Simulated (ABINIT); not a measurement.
## Run report: Ti, geometry relaxation (part 2 of 2)

Ti (Im-3m, 1 atom in the cell); Kohn-Sham DFT of a periodic cell, PBEsol, PseudoDojo NC SR PBEsol v0.4.1 standard, no spin polarisation (ABINIT 10.8.3); cutoff 1142.88 eV, 8×8×8 k-mesh, fermi-dirac of 0.05 eV. The structure derives from an entry of the Crystallography Open Database.

Geometry of the input (Å; fractional positions):
```
-1.6410  1.6410  1.6410
1.6410  -1.6410  1.6410
1.6410  1.6410  -1.6410
Ti 0.0000  0.0000  0.0000
```

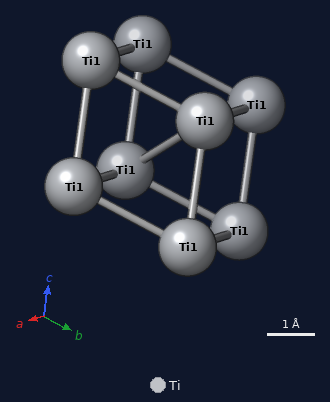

The geometry at step 2 of the log (ball-and-stick view of the cell of the calculation, seen slightly off an axis; atoms are numbered from 1 in the order of the input).

What the program printed, continued:
```
--------------------------------------------------------------------------------

---SELF-CONSISTENT-FIELD CONVERGENCE--------------------------------------------

--- !BeginCycle
iteration_state: {dtset: 1, itime: 3, icycle: 1, }
solver: {iscf: 7, nstep: 80, nline: 4, wfoptalg: 0, }
tolerances: {tolvrs: 1.00E-12, }
...

     iter   Etot(hartree)      deltaE(h)  residm     vres2
 ETOT  1  -59.261086853234    -5.926E+01 4.962E-05 2.267E+02
 ETOT  2  -59.274937070930    -1.385E-02 1.007E-04 1.365E+02
 ETOT  3  -59.297384905571    -2.245E-02 8.988E-04 2.127E-02
 ETOT  4  -59.297397267924    -1.236E-05 3.362E-05 5.862E-04
 ETOT  5  -59.297397335602    -6.768E-08 1.052E-06 7.371E-05
 ETOT  6  -59.297397347965    -1.236E-08 4.364E-08 4.062E-07
 ETOT  7  -59.297397348046    -8.033E-11 5.555E-09 4.857E-10
 ETOT  8  -59.297397348043     2.508E-12 1.133E-09 1.047E-11
 ETOT  9  -59.297397348044    -1.407E-12 2.469E-10 1.320E-13

 At SCF step    9       vres2   =  1.32E-13 < tolvrs=  1.00E-12 =>converged.

 Cartesian components of stress tensor (hartree/bohr^3)
  sigma(1 1)= -1.14651549E-05  sigma(3 2)=  0.00000000E+00
  sigma(2 2)= -1.14651549E-05  sigma(3 1)=  0.00000000E+00
  sigma(3 3)= -1.14651549E-05  sigma(2 1)=  0.00000000E+00

--- !ResultsGS
iteration_state: {dtset: 1, itime: 3, icycle: 1, }
comment   : Summary of ground state results
lattice_vectors:
- [ -3.0311553,   3.0311553,   3.0311553, ]
- [  3.0311553,  -3.0311553,   3.0311553, ]
- [  3.0311553,   3.0311553,  -3.0311553, ]
lattice_lengths: [   5.25012,    5.25012,    5.25012, ]
lattice_angles: [109.471, 109.471, 109.471, ] # degrees, (23, 13, 12)
lattice_volume:   1.1139984E+02
convergence: {deltae: -1.407E-12, res2:  1.320E-13, residm:  2.469E-10, diffor: null, }
etotal    :  -5.92973973E+01
entropy   :   0.00000000E+00
fermie    :   3.75356425E-01
cartesian_stress_tensor: # hartree/bohr^3
- [ -1.14651549E-05,   0.00000000E+00,   0.00000000E+00, ]
- [  0.00000000E+00,  -1.14651549E-05,   0.00000000E+00, ]
- [  0.00000000E+00,   0.00000000E+00,  -1.14651549E-05, ]
pressure_GPa:   3.3732E-01
xred      :
- [  0.0000E+00,   0.0000E+00,   0.0000E+00, Ti]
cartesian_forces: # hartree/bohr
- [ -0.00000000E+00,  -0.00000000E+00,  -0.00000000E+00, ]
force_length_stats: {min:   0.00000000E+00, max:   0.00000000E+00, mean:   0.00000000E+00, }
...

 Integrated electronic density in atomic spheres:
 ------------------------------------------------
 Atom  Sphere_radius  Integrated_density
    1        2.00000          9.56824910

---OUTPUT-----------------------------------------------------------------------

 Cartesian coordinates (xcart) [bohr]
  0.00000000000000E+00  0.00000000000000E+00  0.00000000000000E+00
 Reduced coordinates (xred)
  0.00000000000000E+00  0.00000000000000E+00  0.00000000000000E+00
 Cartesian forces (fcart) [Ha/bohr]; max,rms= 0.00000E+00 0.00000E+00 (free atoms)
 -0.00000000000000E+00 -0.00000000000000E+00 -0.00000000000000E+00
 Gradient of E wrt nuclear positions in reduced coordinates (gred)
  0.00000000000000E+00  0.00000000000000E+00 -0.00000000000000E+00
 Scale of Primitive Cell (acell) [bohr]
  5.25011500232369E+00  5.25011500232369E+00  5.25011500232369E+00
 Real space primitive translations (rprimd) [bohr]
 -3.03115530986807E+00  3.03115530986807E+00  3.03115530986807E+00
  3.03115530986807E+00 -3.03115530986807E+00  3.03115530986807E+00
  3.03115530986807E+00  3.03115530986807E+00 -3.03115530986807E+00
 Unitary Cell Volume (ucvol) [Bohr^3]=  1.11399837949760E+02
 Angles (23,13,12)= [degrees]
  1.09471220634491E+02  1.09471220634491E+02  1.09471220634491E+02
 Lengths [Bohr]
  5.25011500232369E+00  5.25011500232369E+00  5.25011500232369E+00
 Stress tensor in cartesian coordinates (strten) [Ha/bohr^3]
 -1.14651549420943E-05  0.00000000000000E+00  0.00000000000000E+00
  0.00000000000000E+00 -1.14651549421082E-05  0.00000000000000E+00
  0.00000000000000E+00  0.00000000000000E+00 -1.14651549420908E-05
 Total energy (etotal) [Ha]= -5.92973973480445E+01

 Difference of energy with previous step (new-old):
           Absolute (Ha)=-4.28703E-04
           Relative     =-7.22973E-06

--- Iteration: ( 4/50) Internal Cycle: (1/1)
--------------------------------------------------------------------------------

---SELF-CONSISTENT-FIELD CONVERGENCE--------------------------------------------

--- !BeginCycle
iteration_state: {dtset: 1, itime: 4, icycle: 1, }
solver: {iscf: 7, nstep: 80, nline: 4, wfoptalg: 0, }
tolerances: {tolvrs: 1.00E-12, }
...

     iter   Etot(hartree)      deltaE(h)  residm     vres2
 ETOT  1  -59.297267192374    -5.930E+01 1.061E-07 8.640E-01
 ETOT  2  -59.297316344682    -4.915E-05 6.660E-07 4.909E-01
 ETOT  3  -59.297399041661    -8.270E-05 3.462E-06 7.368E-04
 ETOT  4  -59.297399185586    -1.439E-07 7.357E-08 2.465E-06
 ETOT  5  -59.297399186055    -4.686E-10 4.033E-09 1.450E-08
 ETOT  6  -59.297399186056    -1.009E-12 3.862E-10 1.703E-10
 ETOT  7  -59.297399186057    -7.390E-13 6.264E-11 8.006E-12
 ETOT  8  -59.297399186052     4.967E-12 5.037E-12 4.207E-15

 At SCF step    8       vres2   =  4.21E-15 < tolvrs=  1.00E-12 =>converged.

 Cartesian components of stress tensor (hartree/bohr^3)
  sigma(1 1)=  4.36019842E-07  sigma(3 2)=  0.00000000E+00
  sigma(2 2)=  4.36019842E-07  sigma(3 1)=  0.00000000E+00
  sigma(3 3)=  4.36019842E-07  sigma(2 1)=  0.00000000E+00

--- !ResultsGS
iteration_state: {dtset: 1, itime: 4, icycle: 1, }
comment   : Summary of ground state results
lattice_vectors:
- [ -3.0341870,   3.0341870,   3.0341870, ]
- [  3.0341870,  -3.0341870,   3.0341870, ]
- [  3.0341870,   3.0341870,  -3.0341870, ]
lattice_lengths: [   5.25537,    5.25537,    5.25537, ]
lattice_angles: [109.471, 109.471, 109.471, ] # degrees, (23, 13, 12)
lattice_volume:   1.1173444E+02
convergence: {deltae:  4.967E-12, res2:  4.207E-15, residm:  5.037E-12, diffor: null, }
etotal    :  -5.92973992E+01
entropy   :   0.00000000E+00
fermie    :   3.73987866E-01
cartesian_stress_tensor: # hartree/bohr^3
- [  4.36019842E-07,   0.00000000E+00,   0.00000000E+00, ]
- [  0.00000000E+00,   4.36019842E-07,   0.00000000E+00, ]
- [  0.00000000E+00,   0.00000000E+00,   4.36019842E-07, ]
pressure_GPa:  -1.2828E-02
xred      :
- [  0.0000E+00,   0.0000E+00,   0.0000E+00, Ti]
cartesian_forces: # hartree/bohr
- [ -0.00000000E+00,  -0.00000000E+00,  -0.00000000E+00, ]
force_length_stats: {min:   0.00000000E+00, max:   0.00000000E+00, mean:   0.00000000E+00, }
...

 Integrated electronic density in atomic spheres:
 ------------------------------------------------
 Atom  Sphere_radius  Integrated_density
    1        2.00000          9.56033107

---OUTPUT-----------------------------------------------------------------------

 Cartesian coordinates (xcart) [bohr]
  0.00000000000000E+00  0.00000000000000E+00  0.00000000000000E+00
 Reduced coordinates (xred)
  0.00000000000000E+00  0.00000000000000E+00  0.00000000000000E+00
 Cartesian forces (fcart) [Ha/bohr]; max,rms= 0.00000E+00 0.00000E+00 (free atoms)
 -0.00000000000000E+00 -0.00000000000000E+00 -0.00000000000000E+00
 Gradient of E wrt nuclear positions in reduced coordinates (gred)
  0.00000000000000E+00  0.00000000000000E+00 -0.00000000000000E+00
 Scale of Primitive Cell (acell) [bohr]
  5.25536612189521E+00  5.25536612189521E+00  5.25536612189521E+00
 Real space primitive translations (rprimd) [bohr]
 -3.03418704516624E+00  3.03418704516624E+00  3.03418704516624E+00
  3.03418704516624E+00 -3.03418704516624E+00  3.03418704516624E+00
  3.03418704516624E+00  3.03418704516624E+00 -3.03418704516624E+00
 Unitary Cell Volume (ucvol) [Bohr^3]=  1.11734435849004E+02
 Angles (23,13,12)= [degrees]
  1.09471220634491E+02  1.09471220634491E+02  1.09471220634491E+02
 Lengths [Bohr]
  5.25536612189521E+00  5.25536612189521E+00  5.25536612189521E+00
 Stress tensor in cartesian coordinates (strten) [Ha/bohr^3]
  4.36019842346008E-07  0.00000000000000E+00  0.00000000000000E+00
  0.00000000000000E+00  4.36019842349478E-07  0.00000000000000E+00
  0.00000000000000E+00  0.00000000000000E+00  4.36019842340804E-07
 Total energy (etotal) [Ha]= -5.92973991860516E+01

 Difference of energy with previous step (new-old):
           Absolute (Ha)=-1.83801E-06
           Relative     =-3.09964E-08

--- Iteration: ( 5/50) Internal Cycle: (1/1)
--------------------------------------------------------------------------------

---SELF-CONSISTENT-FIELD CONVERGENCE--------------------------------------------

--- !BeginCycle
iteration_state: {dtset: 1, itime: 5, icycle: 1, }
solver: {iscf: 7, nstep: 80, nline: 4, wfoptalg: 0, }
tolerances: {tolvrs: 1.00E-12, }
...

     iter   Etot(hartree)      deltaE(h)  residm     vres2
 ETOT  1  -59.297399009663    -5.930E+01 1.500E-09 1.169E-03
 ETOT  2  -59.297399076569    -6.691E-08 9.283E-10 6.663E-04
 ETOT  3  -59.297399188617    -1.120E-07 4.693E-09 8.801E-07
 ETOT  4  -59.297399188788    -1.711E-10 1.026E-10 3.117E-09
 ETOT  5  -59.297399188790    -2.203E-12 4.730E-12 1.116E-11
 ETOT  6  -59.297399188792    -2.423E-12 4.482E-13 2.081E-13

 At SCF step    6       vres2   =  2.08E-13 < tolvrs=  1.00E-12 =>converged.

 Cartesian components of stress tensor (hartree/bohr^3)
  sigma(1 1)=  1.45800271E-09  sigma(3 2)=  0.00000000E+00
  sigma(2 2)=  1.45800272E-09  sigma(3 1)=  0.00000000E+00
  sigma(3 3)=  1.45800271E-09  sigma(2 1)=  0.00000000E+00

--- !ResultsGS
iteration_state: {dtset: 1, itime: 5, icycle: 1, }
comment   : Summary of ground state results
lattice_vectors:
- [ -3.0340757,   3.0340757,   3.0340757, ]
- [  3.0340757,  -3.0340757,   3.0340757, ]
- [  3.0340757,   3.0340757,  -3.0340757, ]
lattice_lengths: [   5.25517,    5.25517,    5.25517, ]
lattice_angles: [109.471, 109.471, 109.471, ] # degrees, (23, 13, 12)
lattice_volume:   1.1172213E+02
convergence: {deltae: -2.423E-12, res2:  2.081E-13, residm:  4.482E-13, diffor: null, }
etotal    :  -5.92973992E+01
entropy   :   0.00000000E+00
fermie    :   3.74038056E-01
cartesian_stress_tensor: # hartree/bohr^3
- [  1.45800271E-09,   0.00000000E+00,   0.00000000E+00, ]
- [  0.00000000E+00,   1.45800272E-09,   0.00000000E+00, ]
- [  0.00000000E+00,   0.00000000E+00,   1.45800271E-09, ]
pressure_GPa:  -4.2896E-05
xred      :
- [  0.0000E+00,   0.0000E+00,   0.0000E+00, Ti]
cartesian_forces: # hartree/bohr
- [ -0.00000000E+00,  -0.00000000E+00,  -0.00000000E+00, ]
force_length_stats: {min:   0.00000000E+00, max:   0.00000000E+00, mean:   0.00000000E+00, }
...

 Integrated electronic density in atomic spheres:
 ------------------------------------------------
 Atom  Sphere_radius  Integrated_density
    1        2.00000          9.56023954

---OUTPUT-----------------------------------------------------------------------

 Cartesian coordinates (xcart) [bohr]
  0.00000000000000E+00  0.00000000000000E+00  0.00000000000000E+00
 Reduced coordinates (xred)
  0.00000000000000E+00  0.00000000000000E+00  0.00000000000000E+00
 Cartesian forces (fcart) [Ha/bohr]; max,rms= 0.00000E+00 0.00000E+00 (free atoms)
 -0.00000000000000E+00 -0.00000000000000E+00 -0.00000000000000E+00
 Gradient of E wrt nuclear positions in reduced coordinates (gred)
  0.00000000000000E+00  0.00000000000000E+00 -0.00000000000000E+00
 Scale of Primitive Cell (acell) [bohr]
  5.25517318156319E+00  5.25517318156319E+00  5.25517318156319E+00
 Real space primitive translations (rprimd) [bohr]
 -3.03407565101361E+00  3.03407565101361E+00  3.03407565101361E+00
  3.03407565101361E+00 -3.03407565101361E+00  3.03407565101361E+00
  3.03407565101361E+00  3.03407565101361E+00 -3.03407565101361E+00
 Unitary Cell Volume (ucvol) [Bohr^3]=  1.11722129976949E+02
 Angles (23,13,12)= [degrees]
  1.09471220634491E+02  1.09471220634491E+02  1.09471220634491E+02
 Lengths [Bohr]
  5.25517318156319E+00  5.25517318156319E+00  5.25517318156319E+00
 Stress tensor in cartesian coordinates (strten) [Ha/bohr^3]
  1.45800271335317E-09  0.00000000000000E+00  0.00000000000000E+00
  0.00000000000000E+00  1.45800271508789E-09  0.00000000000000E+00
  0.00000000000000E+00  0.00000000000000E+00  1.45800270988372E-09
 Total energy (etotal) [Ha]= -5.92973991887923E+01

 Difference of energy with previous step (new-old):
           Absolute (Ha)=-2.74078E-09
           Relative     =-4.62209E-11

 At Broyd/MD step   5, gradients are converged :
  max grad (force/stress) = 1.4580E-07 < tolmxf= 2.0000E-05 ha/bohr (free atoms)

================================================================================

 ----iterations are completed or convergence reached----

 Mean square residual over all n,k,spin=   88.279E-16; max=  44.824E-14
 reduced coordinates (array xred) for    1 atoms
       0.000000000000      0.000000000000      0.000000000000
 rms dE/dt=  0.0000E+00; max dE/dt=  0.0000E+00; dE/dt below (all hartree)
    1       0.000000000000      0.000000000000      0.000000000000

 cartesian coordinates (angstrom) at end:
    1      0.00000000000000     0.00000000000000     0.00000000000000

 cartesian forces (hartree/bohr) at end:
    1     -0.00000000000000    -0.00000000000000    -0.00000000000000
 frms,max,avg= 0.0000000E+00 0.0000000E+00   0.000E+00  0.000E+00  0.000E+00 h/b

 cartesian forces (eV/Angstrom) at end:
    1     -0.00000000000000    -0.00000000000000    -0.00000000000000
 frms,max,avg= 0.0000000E+00 0.0000000E+00   0.000E+00  0.000E+00  0.000E+00 e/A
 length scales=  5.255173181563  5.255173181563  5.255173181563 bohr
              =  2.780917885145  2.780917885145  2.780917885145 angstroms
 Fermi (or HOMO) energy (hartree) =   0.37404   Average Vxc (hartree)=  -0.43969
 Eigenvalues (hartree) for nkpt=  29  k points:
 kpt#   1, nband= 10, wtk=  0.00195, kpt=  0.0000  0.0000  0.0000 (reduced coord)
  -1.68995   -0.80461   -0.80461   -0.80461    0.15281    0.41239    0.41239    0.41239
   0.48177    0.48177
      occupation numbers for kpt#   1
   2.00000    2.00000    2.00000    2.00000    2.00000    0.00000    0.00000    0.00000
   0.00000    0.00000
 prteigrs : prtvol=0 or 1, do not print more k-points.

--- !EnergyTerms
iteration_state     : {dtset: 1, itime: 5, icycle: 1, }
comment             : Components of total free energy in Hartree
kinetic             :  2.35454606062131E+01
hartree             :  1.17702659351125E+01
xc                  : -8.65638297201106E+00
Ewald energy        : -4.31803353810691E+01
psp_core            :  1.58635018774380E+00
local_psp           : -4.47989498863094E+01
non_local_psp       :  4.36840007128983E-01
internal            : -5.92967515031912E+01
'-kT*entropy'       : -6.47685601148972E-04
total_energy        : -5.92973991887923E+01
total_energy_eV     : -1.61356443270835E+03
band_energy         : -6.98675734603600E+00
...

 Cartesian components of stress tensor (hartree/bohr^3)
  sigma(1 1)=  1.45800271E-09  sigma(3 2)=  0.00000000E+00
  sigma(2 2)=  1.45800272E-09  sigma(3 1)=  0.00000000E+00
  sigma(3 3)=  1.45800271E-09  sigma(2 1)=  0.00000000E+00

-Cartesian components of stress tensor (GPa)         [Pressure= -4.2896E-05 GPa]
- sigma(1 1)=  4.28959208E-05  sigma(3 2)=  0.00000000E+00
- sigma(2 2)=  4.28959209E-05  sigma(3 1)=  0.00000000E+00
- sigma(3 3)=  4.28959207E-05  sigma(2 1)=  0.00000000E+00

== END DATASET(S) ==============================================================
================================================================================

 -outvars: echo values of variables after computation  --------
            acell      5.2551731816E+00  5.2551731816E+00  5.2551731816E+00 Bohr
           etotal     -5.9297399189E+01
            fcart     -0.0000000000E+00 -0.0000000000E+00 -0.0000000000E+00
            rprim     -5.7735026919E-01  5.7735026919E-01  5.7735026919E-01
                       5.7735026919E-01 -5.7735026919E-01  5.7735026919E-01
                       5.7735026919E-01  5.7735026919E-01 -5.7735026919E-01
           strten      1.4580027134E-09  1.4580027151E-09  1.4580027099E-09
                       0.0000000000E+00  0.0000000000E+00  0.0000000000E+00
 Calculation completed.
```

Trajectory as extended XYZ (Å, eV, eV/Å), 5 frames, from step=0 to step=4:
```
1
Lattice="-1.6410 1.6410 1.6410 1.6410 -1.6410 1.6410 1.6410 1.6410 -1.6410" Properties=species:S:1:pos:R:3:forces:R:3 step=0 energy=-1613.53943
Ti    0.0000    0.0000    0.0000    0.0000   0.0000   0.0000
1
Lattice="-1.6296 1.6296 1.6296 1.6296 -1.6296 1.6296 1.6296 1.6296 -1.6296" Properties=species:S:1:pos:R:3:forces:R:3 step=1 energy=-1613.55272
Ti    0.0000    0.0000    0.0000    0.0000   0.0000   0.0000
1
Lattice="-1.6040 1.6040 1.6040 1.6040 -1.6040 1.6040 1.6040 1.6040 -1.6040" Properties=species:S:1:pos:R:3:forces:R:3 step=2 energy=-1613.56438
Ti    0.0000    0.0000    0.0000    0.0000   0.0000   0.0000
1
Lattice="-1.6056 1.6056 1.6056 1.6056 -1.6056 1.6056 1.6056 1.6056 -1.6056" Properties=species:S:1:pos:R:3:forces:R:3 step=3 energy=-1613.56443
Ti    0.0000    0.0000    0.0000    0.0000   0.0000   0.0000
1
Lattice="-1.6056 1.6056 1.6056 1.6056 -1.6056 1.6056 1.6056 1.6056 -1.6056" Properties=species:S:1:pos:R:3:forces:R:3 step=4 energy=-1613.56443
Ti    0.0000    0.0000    0.0000    0.0000   0.0000   0.0000
```

Launch command: `mpirun --bind-to none -np 4 abinit run.abi > log 2>&1`.
